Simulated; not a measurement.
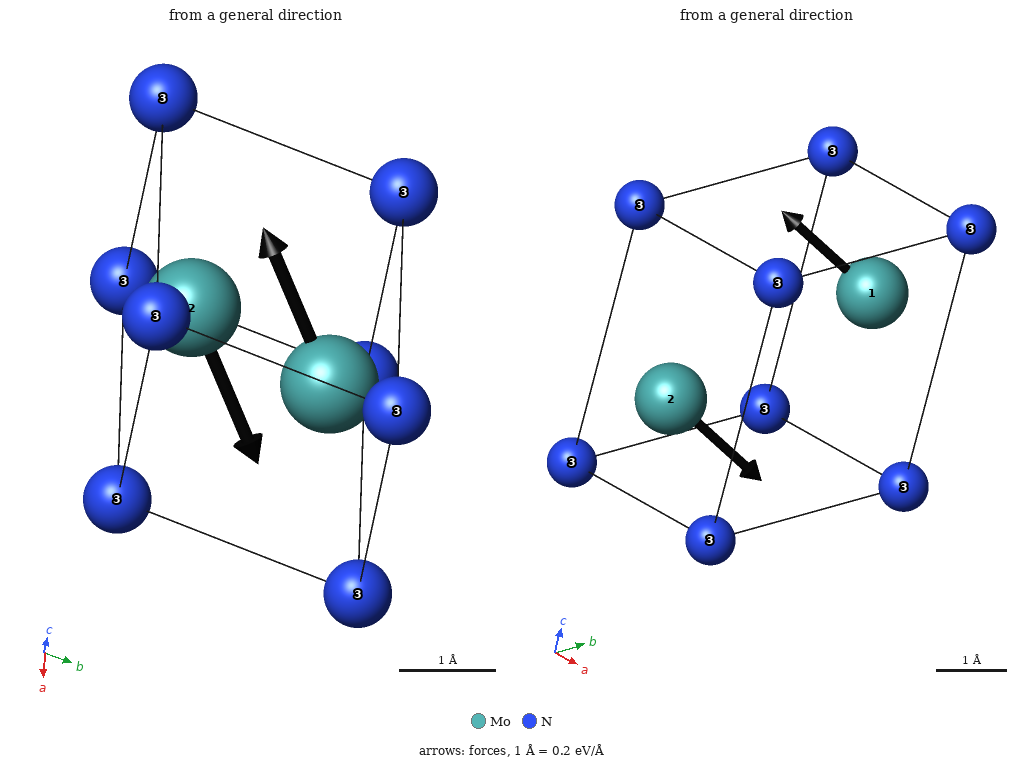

The figure gives a spheres-only picture of the atoms, viewed from two general directions. One cell (the run's own, in a reduced setting) is framed, with atoms on its boundary repeated. The arrows are the computed forces on the atoms.

System: Mo₂N. Method used: unnamed code, DFT PBEsol, scalar-relativistic, plane waves, PAW. It ran with wavefunction cutoff 420 eV, k-points about 0.14 Å⁻¹ apart, Gaussian smearing of 0.15 eV, no spin polarisation.

### Would an optimiser stop at this geometry?

No. The atoms still feel forces of up to about 0.27 eV/Å, far above a usual threshold of 0.01 to 0.03 eV/Å.

### Which atom carries the strongest force?

Mo1 and Mo2, about 0.27 eV/Å.

Its origin is a structure listed in the Materials Project. The cell was then strained or its atoms displaced on purpose. It was the input of a calculation with the program.

Cost: the PBEsol single point behind this (3 atoms in its input) took 1.7 min (wall time) on one thread of Intel Xeon at 2.5 GHz (Skylake/Cascade Lake), with a peak memory of 1.1 GiB. The host was shared, and the program was a development build.
